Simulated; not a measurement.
# GeS2: relaxation and properties

The task, for GeS2: find the equilibrium cell, see whether it has a gap, which orbitals make up the states near it and how charge is shared and get the carriers' masses.

Computed with an electronic-structure code (DFT r2SCAN, scalar-relativistic, plane waves, PAW, unless a step's input says otherwise).

## (1) Starting point

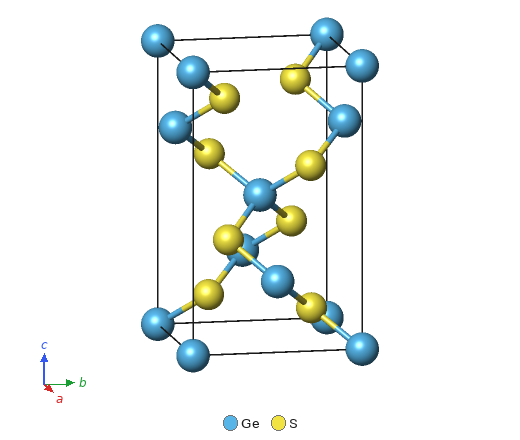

Start, viewed slightly off an axis; germanium blue, sulfur yellow. Atoms on the faces are drawn again on the opposite ones. The cell drawn here is the conventional one.

Structure file:

```
CELL_PARAMETERS angstrom
-2.74000 2.74000 4.57150
2.74000 -2.74000 4.57150
2.74000 2.74000 -4.57150
ATOMIC_POSITIONS crystal
Ge 0.00000 0.00000 0.00000
Ge 0.75000 0.25000 0.50000
S 0.37500 0.36370 0.48870
S 0.63630 0.12500 0.01130
S 0.87500 0.88630 0.51130
S 0.11370 0.62500 0.98870
```

Source of the structure: the Crystallography Open Database.

## (2) Probe: one point at the start

The input, input.yaml:

```yaml
crystal:
  lattice:
    - [-2.74, 2.74, 4.5715]
    - [2.74, -2.74, 4.5715]
    - [2.74, 2.74, -4.5715]
  atoms:
    - { symbol: Ge, position: [0.0, 0.0, 0.0] }
    - { symbol: Ge, position: [0.75, 0.25, 0.5] }
    - { symbol: S, position: [0.375, 0.3637, 0.4887] }
    - { symbol: S, position: [0.6363, 0.125, 0.0113] }
    - { symbol: S, position: [0.875, 0.8863, 0.5113] }
    - { symbol: S, position: [0.1137, 0.625, 0.9887] }
basis:
  ecutwfc: 500
kpoints:
  mp_grid: { grid: [6, 6, 6] }
hamiltonian:
  xc: r2scan
scf:
  occupations: { method: gaussian, width: 0.1 }
output:
  forces: true
  stress: true
  eigenvalues: true
```

Run with:

```bash
$ dft run input.yaml --threads 1 --pin off --max-ram 2560MiB --backend cpu --events-out ev --progress --plain --runs-dir out
```

Log (excerpt; [...] marks lines left out):

```text
[...]
SCF converged after 7 iterations
Free energy (F): -12231.407393 eV
[...]
E sigma→0 (E₀):  -12231.407393 eV
Fermi energy:    5.808585 eV
[...]
--- Forces (eV/Å), atoms counted from 1 ---
  atom   1  Ge    -0.00000000    -0.00000000     0.00000000
  atom   2  Ge    -0.00000000     0.00000000     0.00000000
  atom   3  S      0.15612105     0.00000000     0.00000000
  atom   4  S     -0.00000000    -0.15612105     0.00000000
  atom   5  S     -0.15612105     0.00000000     0.00000000
  atom   6  S     -0.00000000     0.15612105     0.00000000
[...]
--- Stress (GPa, compression-positive) ---
        2.204380      -0.000000       0.000000
       -0.000000       2.204380      -0.000000
        0.000000      -0.000000       1.795462
  P = ⅓ Tr σ = 2.0681 GPa (20.681 kbar)
--- Band table (eV; the first three rows and the last of 30) ---
[...]
```

Run time: 19 s. Hardware: 1 thread of Intel Xeon Platinum 8488C (Sapphire Rapids), shared host; peak memory 0.88 GiB.

The probe gives pressure 2.1 GPa, largest force 0.16 eV/Å, gap on this mesh 2.89 eV.

## (3) Full relaxation

Edit input.yaml of step 2 so:

```diff
@@ -19,3 +19,3 @@
 scf:
-  occupations: { method: gaussian, width: 0.1 }
+  occupations: { method: gaussian, width: 0.02 }
 output:
@@ -24 +24,6 @@
   eigenvalues: true
+relax:
+  adjacent_minimum: "off"
+  f_tol: 0.005
+  max_steps: 80
+  cell: { stress_tol: 0.05 }
```

Run with:

```bash
$ dft run input.yaml --threads 1 --pin off --max-ram 2560MiB --backend cpu --events-out ev --progress --plain --runs-dir out
```

Log:

```text
Warning: RAYON_NUM_THREADS=1 ignored (pool sized by the plan → 1); use --threads N
Engine: dft, x86_64-unknown-linux-gnu
Pseudopotentials: kind: paw
Pseudopotential: Ge, paw, valence charge 14, recommended cutoff 500 eV (meta_gga), Ge.paw
Pseudopotential: S, paw, valence charge 6, recommended cutoff 500 eV (meta_gga), S.paw
Functional definition: r2SCAN
  parameter k0 = 0.174
  parameter k1 = 0.065
  parameter a1 = 4.9479
  exchange = r2scan_x(k0 = k0, k1 = k1, a1 = a1)
  correlation = r2scan_c
Crystal: 6 atoms, lattice volume = 137.284 Å³
Basis set: ecut = 500 eV, 3429 PW (Γ), exchange–correlation on 180×180×180 points (64 copies of the dense FFT grid, shifted against one another)
Bands: 32, of which v1, the nominal top of the filled ones, is band 26 counted from 1 (25 counted from 0)
Symmetry: 8 space group operations
Space group: I-42d (ITA 122), of the structure as read, at distance tolerance 5.2e-5 Å
k-points: 30 of 216 (time reversal used)
Non-local potential: Ge, projectors of the file, l = 0: 2, l = 1: 2, l = 2: 3, l = 3: 1
Non-local potential: S, projectors of the file, l = 0: 2, l = 1: 2, l = 2: 2
PAW form: soft (Blöchl's): semilocal exchange-correlation on the pseudo side does not see the compensation charge
PAW frozen core: Ge, regenerated for the run's functional (the file was generated under x = pbe(κ = 0.804, μ = 0.2195149727645171), c = pbe(β = 0.06672455060314922))
PAW frozen core: S, regenerated for the run's functional (the file was generated under x = pbe(κ = 0.804, μ = 0.2195149727645171), c = pbe(β = 0.06672455060314922))
PAW one-centre angular grid: Ge, 590 points (default); XC on 160 Gauss nodes
PAW one-centre angular grid: S, 302 points (default); XC on 160 Gauss nodes
Initial density: superposition of atomic densities (neutral atoms: chi_scale 0, normalization atom), corrected by the library's trained network
Initial wavefunctions: pseudopotential atomic-orbital guess
Functional: x = r2scan, c = r2scan; τ floored in thin density (d = 2e-4 eV/Å³)
SCF iter   1: F=—  HF=-12231.379263 eV  |F-HF|=—  |Δ(HF+E_count)|=         —  Δρ=5.87e-3  dr2=2.52e-2  dr2_τ=5.38e-2  ethr=1.77e-3  ⟨swp⟩=7.2  Hψ=4447  notcnv=0
preconditioner: auto → Resta (q_TF=auto, 2.321 Å⁻¹)  ε∞=4.0  [insulator: Δε(μ)=2.863 eV  Ē_g=10.343 eV  σ=0.020 eV  W_gap=1.00  n_scr=26 (ndim 8)  ℏωp=17.9 eV  f_vac=0.018  D(μ)=0.00/eV (n_scr^D=0)  ε∞_Penn≈4.0]
SCF iter   2: F=—  HF=-12231.409714 eV  |F-HF|=—  |Δ(HF+E_count)|=   3.05e-2  Δρ=2.71e-3  dr2=8.60e-3  dr2_τ=1.96e-4  ethr=4.85e-5  ⟨swp⟩=3.0  Hψ=2230  notcnv=0  defer=46
SCF iter   3: F=—  HF=-12231.407683 eV  |F-HF|=—  |Δ(HF+E_count)|=   2.03e-3  Δρ=1.53e-3  dr2=2.42e-3  dr2_τ=2.56e-5  ethr=1.65e-5  ⟨swp⟩=3.0  Hψ=1818  notcnv=0  defer=46
SCF iter   4: F=—  HF=-12231.407330 eV  |F-HF|=—  |Δ(HF+E_count)|=   3.52e-4  Δρ=1.23e-4  dr2=2.08e-5  dr2_τ=2.29e-6  ethr=4.65e-6  ⟨swp⟩=2.0  Hψ=1253  notcnv=0  defer=46
SCF iter   5: F=—  HF=-12231.407390 eV  |F-HF|=—  |Δ(HF+E_count)|=   5.98e-5  Δρ=4.79e-5  dr2=3.90e-6  dr2_τ=1.14e-7  ethr=3.99e-8  ⟨swp⟩=2.1  Hψ=1687  notcnv=0  defer=46
SCF iter   6: F=—  HF=-12231.407393 eV  |F-HF|=—  |Δ(HF+E_count)|=   2.80e-6  Δρ=8.13e-6  dr2=1.32e-7  dr2_τ=5.73e-9  ethr=7.50e-9  ⟨swp⟩=2.0  Hψ=1227  notcnv=0  defer=46
SCF iter   7: F=-12231.407393 eV  HF=-12231.407393 eV  |F-HF|=2.21e-9  |Δ(HF+E_count)|=   8.57e-8  Δρ=1.66e-6  dr2=4.19e-9  dr2_τ=9.43e-11  ethr=1.92e-10  ⟨swp⟩=9.1  Hψ=4192  notcnv=0
SCF 1 converged in 7 iterations: F = -12231.407393 eV  dr2 = 4.19e-9
relax step   1: F+E_penalty+E_count = -12231.40739314 eV  Δ(F+E_penalty+E_count) = +0.000e0 eV  max|allowed force component| = 1.561e-1 eV/Å  Δτ_max = 0.0000 Å  P = +2.068 GPa  Ω = 137.284 Å³  (7 SCF iters, dr2 threshold 1.00e-7 eV, accepted)
Crystal: 6 atoms, lattice volume = 145.330 Å³
Basis set: ecut = 500 eV, 3673 PW (Γ), exchange–correlation on 180×180×180 points (64 copies of the dense FFT grid, shifted against one another)
Initial density: handed on by an earlier stage of this run
Initial wavefunctions: those handed on with the density
iter 1 solved again at ethr=3.16e-5 eV; its pass at ethr=3.10e-3 eV (dr2=1.64e-2 eV) is discarded
SCF iter   1: F=—  HF=-12231.292479 eV  |F-HF|=—  |Δ(HF+E_count)|=         —  Δρ=3.74e-3  dr2=1.64e-2  dr2_τ=4.59e-2  ethr=3.16e-5  ⟨swp⟩=2.1  Hψ=5443  notcnv=0
preconditioner: auto → Resta (q_TF=auto, 2.299 Å⁻¹)  ε∞=3.9  [insulator: Δε(μ)=3.053 eV  Ē_g=10.222 eV  σ=0.020 eV  W_gap=1.00  n_scr=26 (ndim 8)  ℏωp=17.4 eV  f_vac=0.061  D(μ)=0.00/eV (n_scr^D=0)  ε∞_Penn≈3.9]
SCF iter   2: F=—  HF=-12231.434947 eV  |F-HF|=—  |Δ(HF+E_count)|=   1.42e-1  Δρ=2.43e-3  dr2=6.94e-3  dr2_τ=1.40e-4  ethr=3.15e-5  ⟨swp⟩=3.1  Hψ=1776  notcnv=0
SCF iter   3: F=—  HF=-12231.435212 eV  |F-HF|=—  |Δ(HF+E_count)|=   2.64e-4  Δρ=6.50e-4  dr2=8.43e-4  dr2_τ=7.31e-5  ethr=1.34e-5  ⟨swp⟩=2.0  Hψ=1587  notcnv=0
SCF iter   4: F=—  HF=-12231.435062 eV  |F-HF|=—  |Δ(HF+E_count)|=   1.50e-4  Δρ=3.07e-4  dr2=1.28e-4  dr2_τ=4.31e-6  ethr=1.62e-6  ⟨swp⟩=2.0  Hψ=1618  notcnv=0
SCF iter   5: F=—  HF=-12231.435151 eV  |F-HF|=—  |Δ(HF+E_count)|=   8.87e-5  Δρ=7.45e-5  dr2=8.63e-6  dr2_τ=2.85e-7  ethr=2.47e-7  ⟨swp⟩=3.0  Hψ=1740  notcnv=0
SCF iter   6: F=—  HF=-12231.435154 eV  |F-HF|=—  |Δ(HF+E_count)|=   3.38e-6  Δρ=2.05e-5  dr2=8.70e-7  dr2_τ=1.57e-8  ethr=1.66e-8  ⟨swp⟩=2.0  Hψ=1740  notcnv=0
SCF iter   7: F=-12231.435154 eV  HF=-12231.435154 eV  |F-HF|=1.26e-8  |Δ(HF+E_count)|=   3.33e-7  Δρ=3.42e-6  dr2=2.05e-8  dr2_τ=5.42e-10  ethr=1.15e-9  ⟨swp⟩=5.8  Hψ=3793  notcnv=0
SCF 2 converged in 7 iterations: F = -12231.435154 eV  dr2 = 2.05e-8
relax step   2: F+E_penalty+E_count = -12231.43515438 eV  Δ(F+E_penalty+E_count) = -2.776e-2 eV  max|allowed force component| = 1.077e-1 eV/Å  Δτ_max = 0.0523 Å  P = +0.202 GPa  Ω = 145.330 Å³  energy of the carried Pulay correction = -1.479e-3 eV  (7 SCF iters, dr2 threshold 6.00e-7 eV, accepted)
Crystal: 6 atoms, lattice volume = 144.463 Å³
Basis set: ecut = 500 eV, 3649 PW (Γ), exchange–correlation on 180×180×180 points (64 copies of the dense FFT grid, shifted against one another)
iter 1 solved again at ethr=1.29e-6 eV; its pass at ethr=3.10e-3 eV (dr2=6.73e-4 eV) is discarded
SCF iter   1: F=—  HF=-12231.439163 eV  |F-HF|=—  |Δ(HF+E_count)|=         —  Δρ=8.25e-4  dr2=6.76e-4  dr2_τ=1.73e-3  ethr=1.29e-6  ⟨swp⟩=3.0  Hψ=5328  notcnv=0
preconditioner: auto → Resta (q_TF=auto, 2.301 Å⁻¹)  ε∞=3.9  [insulator: Δε(μ)=2.967 eV  Ē_g=10.210 eV  σ=0.020 eV  W_gap=1.00  n_scr=26 (ndim 8)  ℏωp=17.5 eV  f_vac=0.040  D(μ)=0.00/eV (n_scr^D=0)  ε∞_Penn≈3.9]
SCF iter   2: F=—  HF=-12231.440339 eV  |F-HF|=—  |Δ(HF+E_count)|=   1.18e-3  Δρ=4.96e-4  dr2=2.35e-4  dr2_τ=4.50e-6  ethr=1.29e-6  ⟨swp⟩=2.0  Hψ=1619  notcnv=0
SCF iter   3: F=—  HF=-12231.440426 eV  |F-HF|=—  |Δ(HF+E_count)|=   8.67e-5  Δρ=9.79e-5  dr2=1.89e-5  dr2_τ=1.08e-6  ethr=4.52e-7  ⟨swp⟩=2.6  Hψ=1630  notcnv=0
SCF iter   4: F=—  HF=-12231.440428 eV  |F-HF|=—  |Δ(HF+E_count)|=   2.14e-6  Δρ=4.24e-5  dr2=1.70e-6  dr2_τ=6.65e-8  ethr=3.63e-8  ⟨swp⟩=2.0  Hψ=1739  notcnv=0
SCF iter   5: F=-12231.440430 eV  HF=-12231.440430 eV  |F-HF|=4.34e-7  |Δ(HF+E_count)|=   1.75e-6  Δρ=1.99e-5  dr2=4.61e-7  dr2_τ=1.08e-8  ethr=1.15e-9  ⟨swp⟩=6.4  Hψ=3825  notcnv=0
SCF 3 converged in 5 iterations: F = -12231.440430 eV  dr2 = 4.61e-7
relax step   3: F+E_penalty+E_count = -12231.44043032 eV  Δ(F+E_penalty+E_count) = -5.276e-3 eV  max|allowed force component| = 2.018e-2 eV/Å  Δτ_max = 0.0109 Å  P = +0.039 GPa  Ω = 144.463 Å³  energy of the carried Pulay correction = -1.324e-3 eV  (5 SCF iters, dr2 threshold 6.00e-7 eV, accepted)
[... 11 lines left out ...]
relax step   4: F+E_penalty+E_count = -12231.44246474 eV  Δ(F+E_penalty+E_count) = -2.034e-3 eV  max|allowed force component| = 2.584e-2 eV/Å  Δτ_max = 0.0002 Å  P = -0.074 GPa  Ω = 144.421 Å³  energy of the carried Pulay correction = -1.317e-3 eV  (6 SCF iters, dr2 threshold 1.39e-7 eV, accepted)
[... 11 lines left out ...]
relax step   5: F+E_penalty+E_count = -12231.44393854 eV  Δ(F+E_penalty+E_count) = -1.474e-3 eV  max|allowed force component| = 1.008e-3 eV/Å  Δτ_max = 0.0133 Å  P = +0.017 GPa  Ω = 145.111 Å³  energy of the carried Pulay correction = -1.440e-3 eV  (6 SCF iters, dr2 threshold 7.53e-8 eV, accepted)
[... 13 lines left out ...]
relax step   6: F+E_penalty+E_count = -12231.44398432 eV  Δ(F+E_penalty+E_count) = -4.578e-5 eV  max|allowed force component| = 9.668e-4 eV/Å  Δτ_max = 0.0034 Å  P = +0.005 GPa  Ω = 145.338 Å³  energy of the carried Pulay correction = -1.481e-3 eV  (8 SCF iters, accepted)
Initial wavefunctions: pseudopotential atomic-orbital guess (no wavefunctions were taken with the density)
iter 1 solved again at ethr=1.33e-7 eV; its pass at ethr=3.10e-3 eV (dr2=6.93e-5 eV) is discarded
SCF iter   1: F=—  HF=-12231.445205 eV  |F-HF|=—  |Δ(HF+E_count)|=         —  Δρ=1.70e-4  dr2=1.21e-6  dr2_τ=2.69e-6  ethr=1.33e-7  ⟨swp⟩=3.4  Hψ=7105  notcnv=0
preconditioner: auto → Resta (q_TF=auto, 2.299 Å⁻¹)  ε∞=3.9  [insulator: Δε(μ)=2.989 eV  Ē_g=10.206 eV  σ=0.020 eV  W_gap=1.00  n_scr=26 (ndim 8)  ℏωp=17.4 eV  f_vac=0.052  D(μ)=0.00/eV (n_scr^D=0)  ε∞_Penn≈3.9]
SCF iter   2: F=—  HF=-12231.445581 eV  |F-HF|=—  |Δ(HF+E_count)|=   3.76e-4  Δρ=8.79e-5  dr2=5.58e-7  dr2_τ=2.75e-6  ethr=2.33e-9  ⟨swp⟩=2.0  Hψ=1740  notcnv=0
SCF iter   3: F=—  HF=-12231.445618 eV  |F-HF|=—  |Δ(HF+E_count)|=   3.71e-5  Δρ=2.19e-5  dr2=3.90e-8  dr2_τ=1.66e-7  ethr=1.07e-9  ⟨swp⟩=2.0  Hψ=1440  notcnv=0
SCF iter   4: F=—  HF=-12231.445620 eV  |F-HF|=—  |Δ(HF+E_count)|=   2.52e-6  Δρ=2.03e-6  dr2=1.79e-9  dr2_τ=8.37e-10  ethr=7.49e-11  ⟨swp⟩=2.0  Hψ=1740  notcnv=0
SCF iter   5: F=-12231.445620 eV  HF=-12231.445620 eV  |F-HF|=4.55e-11  |Δ(HF+E_count)|=   1.19e-8  Δρ=2.18e-7  dr2=4.39e-11  dr2_τ=2.97e-12  ethr=1.00e-12  ⟨swp⟩=4.5  Hψ=4394  notcnv=0
SCF 7 converged in 5 iterations: F = -12231.445620 eV  dr2 = 4.39e-11
relax step   7: F+E_penalty+E_count = -12231.44562034 eV  Δ(F+E_penalty+E_count) = -1.636e-3 eV  max|allowed force component| = 1.048e-3 eV/Å  Δτ_max = 0.0000 Å  P = +0.009 GPa  Ω = 145.338 Å³  stress off target by 1.06e-2 GPa  SCF on the basis re-selected at this cell (its energy is not comparable with the rows above)  (5 SCF iters)
basis re-selected at this cell: Δ(F+E_penalty+E_count) = -1.636e-3 eV, ΔP = +0.004 GPa vs the last step (what re-selecting the basis moved, of the pressure what is left beyond the Pulay correction that the steps carried, after the strain that the cell walked since its last selection, with what the two solves' SCF thresholds leave and, on support functions, any second-order correction that the steps lacked; it is no measure of the basis error at this ecutwfc). This SCF's stress stands 1.06e-2 GPa from its target on what of the cell is left free (relax.cell.stress_tol is 5.00e-2 GPa) and its largest allowed force component is 1.05e-3 eV/Å (relax.f_tol is 5.00e-3 eV/Å): within both
SCF converged after 5 iterations
Free energy (F): -12231.445620 eV
Harris-Foulkes:  -12231.445620 eV  (|F-HF|=4.55e-11)
Internal energy: -12231.445620 eV  (E = F + TS)
E sigma→0 (E₀):  -12231.445620 eV
Fermi energy:    5.146038 eV
--- Per-component energies (eV) ---
  E_band       = -483.230587
  E_kinetic    = 644.118650
  E_local      = -6678.402128  (includes V_loc(G=0)·N_el)
  E_nonlocal   = 959.032932
  E_hartree    = 2877.767881
  E_xc         = -502.051324
  E_vxc        = -510.112987  (∫ρ·V_xc dr)
  E_paw        = -6510.758961  (= ΣΔE_a)
  E_vpaw       = -679.082015  (= ΣTr[D̂ρ^β])
  E_aug_tail   = 0.000035  (compensation charges beyond the density's cutoff)
  E_vtau       = 25.679208  (kinetic-family band-sum trace: ∫τ·v_τ [+ j·A + Jᵃ·Aᵃ] dr)
  E_ewald      = -3018.542106
  E_core_change = -2.610599  (= ΣΔE_core)
  E_smearing   = -0.000000  (= −TS)
  E_closure    = -0.000000  (closes the sum)
  Σ components = -12231.445620   (vs F -12231.445620, Δ=0.00e0)
--- Forces (eV/Å), atoms counted from 1 ---
  atom   1  Ge    -0.00000000     0.00000000    -0.00000000
  atom   2  Ge    -0.00000000     0.00000000     0.00000000
  atom   3  S      0.00104808     0.00000000     0.00000000
  atom   4  S     -0.00000000    -0.00104808     0.00000000
  atom   5  S     -0.00104808     0.00000000     0.00000000
  atom   6  S     -0.00000000     0.00104808     0.00000000
  max |Σ_I F_I| component: 7.98e-17 eV/Å
--- Stress (GPa, compression-positive) ---
        0.010612       0.000000       0.000000
        0.000000       0.010612      -0.000000
       -0.000000      -0.000000       0.005830
  P = ⅓ Tr σ = 0.0090 GPa (0.090 kbar)
--- Band table (eV; the first three rows and the last of 30) ---
  k-point 0: bands = ["-21.3833", "-21.3659", "-21.3659", "-21.3617", "-21.3419", "-21.3419", "-21.3082", "-21.3069", "-21.3004", "-21.2968", "-11.0592", "-8.5847", "-8.5847", "-8.1079", "-5.5650", "-1.3437", "-1.0863", "-1.0863", "-0.1415", "0.4952", "2.0451", "2.1073", "2.1073", "3.3107", "3.3107", "3.6514", "6.8373", "7.3050", "7.4443", "9.4274", "9.4274", "10.1264"]
  k-point 1: bands = ["-21.3826", "-21.3687", "-21.3643", "-21.3592", "-21.3435", "-21.3433", "-21.3076", "-21.3058", "-21.3009", "-21.2972", "-10.9227", "-8.8372", "-8.6202", "-8.1875", "-5.2717", "-2.0915", "-0.9398", "-0.3523", "0.0852", "0.3901", "2.1258", "2.1449", "2.2582", "2.9014", "3.2290", "3.3916", "7.1566", "7.3949", "7.9016", "9.2318", "9.5653", "10.1685"]
  k-point 2: bands = ["-21.3804", "-21.3729", "-21.3599", "-21.3554", "-21.3476", "-21.3466", "-21.3062", "-21.3032", "-21.3023", "-21.2984", "-10.5395", "-9.3785", "-8.6612", "-8.3988", "-4.5946", "-2.9326", "-0.5051", "0.0274", "0.2156", "0.7497", "1.5600", "2.1812", "2.7127", "2.9038", "3.1861", "3.2332", "7.0760", "7.2313", "8.4140", "9.1460", "9.4952", "9.9487"]
  k-point 29: bands = ["-21.3724", "-21.3724", "-21.3684", "-21.3684", "-21.3391", "-21.3391", "-21.3064", "-21.3064", "-21.3000", "-21.3000", "-9.9787", "-9.9787", "-8.6758", "-8.6758", "-3.5177", "-3.5177", "-0.2686", "-0.2686", "1.4958", "1.4958", "1.7151", "1.7151", "1.8808", "1.8808", "3.3488", "3.3488", "6.6408", "6.6408", "7.7393", "7.7393", "9.5361", "9.5361"]
--- Relaxed structure (6 steps of the walk, 6 accepted, 1 SCFs on fresh bases) ---
  F+E_penalty+E_count = -12231.44562034 eV   max|allowed force component| = 1.048e-3 eV/Å   (the final SCF, on the basis selected at the relaxed cell)
  cell:  # Å, volume = 145.3382 Å³
    - [-2.8390662249355625, 2.8390662249355625, 4.507842793644968]
    - [2.8390662249355625, -2.8390662249355625, 4.507842793644968]
    - [2.8390662249355625, 2.8390662249355625, -4.507842793644968]
  atoms:
    - { symbol: Ge, position: [1.4014170416859232e-20, -1.6487259313953692e-21, 1.2365444485463874e-20] }
    - { symbol: Ge, position: [0.75, 0.25, 0.5] }
    - { symbol: S, position: [0.375, 0.35313606487937077, 0.47813606487937077] }
    - { symbol: S, position: [0.6468639351206291, 0.125, 0.021863935120629174] }
    - { symbol: S, position: [0.8749999999999998, 0.8968639351206291, 0.5218639351206291] }
    - { symbol: S, position: [0.10313606487937074, 0.625, 0.9781360648793708] }
```

Wall time 2.3 min (1 thread of Intel Xeon Platinum 8488C (Sapphire Rapids), shared host); peak memory 0.91 GiB.

Step by step:

```
step  energy from step 1 (eV/cell)  largest force component (eV/Å)  pressure (GPa)  volume (Å³)
   1                        0.0000                          0.1561            2.07       137.28
   2                       -0.0278                          0.1077            0.20       145.33
   3                       -0.0330                          0.0202            0.04       144.46
   4                       -0.0351                          0.0258           -0.07       144.42
   5                       -0.0365                          0.0010            0.02       145.11
   6                       -0.0366                          0.0010            0.01       145.34
   7                       -0.0382                          0.0010            0.01       145.34
```

Step 1 is the start. Step 7 repeats the geometry before it on a plane-wave basis chosen anew for that cell, so its energy need not be comparable with the rows above.

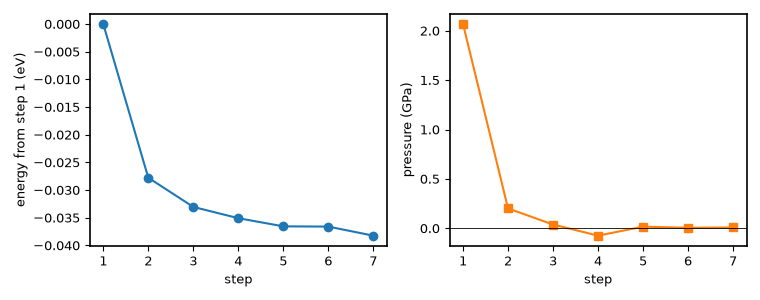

Energy and pressure along the relaxation.

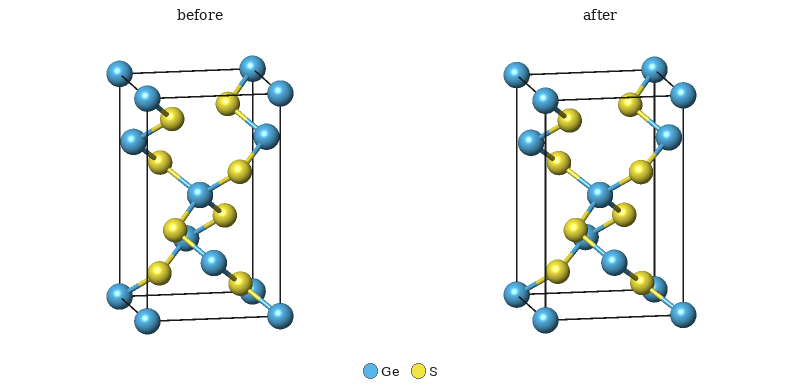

Before and after, at one scale.

Lengths and angles in the start's conventional setting:

|  | before | after | change |
| --- | --- | --- | --- |
| a (Å) | 5.480 | 5.678 | +3.6 % |
| b (Å) | 5.480 | 5.678 | +3.6 % |
| c (Å) | 9.143 | 9.016 | -1.4 % |
| volume (Å³/atom) | 22.88 | 24.22 | +5.9 % |
| shortest distance (Å) | 2.212 | 2.228 | +0.7 % |
| space group (0.01 Å) | I-42d | I-42d | same |

The run keeps the 8 symmetry operations of the start, so it could not have lowered the symmetry.

(Continued in part 2 of 3.)
